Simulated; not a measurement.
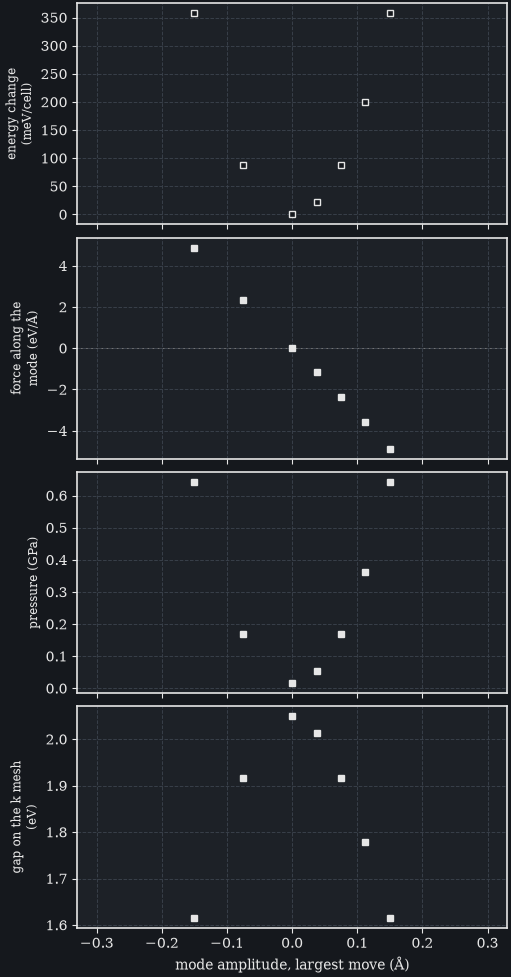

The picture above shows the energy change, force along the mode, pressure and gap on the k mesh against mode amplitude for ZnS, space group P6_3mc (No. 186).

Structure:
```
CELL_PARAMETERS angstrom
3.84672 0.00000 0.00000
-1.92336 3.33136 0.00000
0.00000 0.00000 12.59023
ATOMIC_POSITIONS crystal
Zn 0.00000 0.00000 0.00005
Zn 0.00000 0.00000 0.50005
Zn 0.33333 0.66667 0.25002
Zn 0.66667 0.33333 0.75002
S 0.00000 0.00000 0.18729
S 0.00000 0.00000 0.68729
S 0.33333 0.66667 0.43764
S 0.66667 0.33333 0.93764
```

Displacement pattern for amplitude 1 (x, y, z for each atom, in the order of the cell):
```csv
atom,x,y,z
Zn1,0.00,0.00,0.29
Zn2,0.00,0.00,-0.29
Zn3,0.00,0.00,0.20
Zn4,0.00,0.00,-0.20
S5,0.00,0.00,-1.00
S6,0.00,0.00,1.00
S7,0.00,0.00,0.00
S8,0.00,0.00,0.00
```

Method: a normal mode of the cell frozen into a crystal at growing amplitude, by plane-wave density functional theory with PAW datasets, free energies less that of the undisturbed cell, pressure positive in compression; scalar-relativistic. Level: PBE, no spin polarisation.

wave cutoff 420 eV; k mesh 12×12×2; occupations Gaussian; smearing width 0.05 eV; k shift (0, 0, 0) (mesh steps); start relaxed.

The points at mode amplitude −0.225, −0.075, 0.15 and 0.3 follow from computed ones by symmetry.

The points at mode amplitude −0.3000 Å, −0.2250 Å, 0.1875 Å, 0.2250 Å, 0.2625 Å and 0.3000 Å are left out of the plot. What values does the calculation give there?

```
mode amplitude, largest move (Å)  energy change (meV/cell)  force along the mode (eV/Å)  pressure (GPa)  gap on the k mesh (eV)
                         -0.3000                    1537.1                         11.3           2.767                   0.868
                         -0.2250                     828.4                          7.8           1.481                   1.247
                          0.1875                     566.1                         -6.3           1.011                   1.436
                          0.2250                     828.4                         -7.8           1.481                   1.247
                          0.2625                    1149.8                         -9.4           2.062                   1.056
                          0.3000                    1537.1                        -11.3           2.767                   0.868
```

Cost: 9 of the runs behind this (PBE single point; inputs of 8 atoms) took 15 to 35 s of wall time each (median 25 s), on 2 threads of Arm Neoverse V2 or Intel Xeon at 2.5 GHz (Skylake/Cascade Lake). Launch command: `dft run input.yaml --threads 2 --pin off --max-ram 5120MiB --backend cpu --events-out ev --progress --plain --runs-dir out`. The hosts were shared, so the times are rough. The program was a development build.
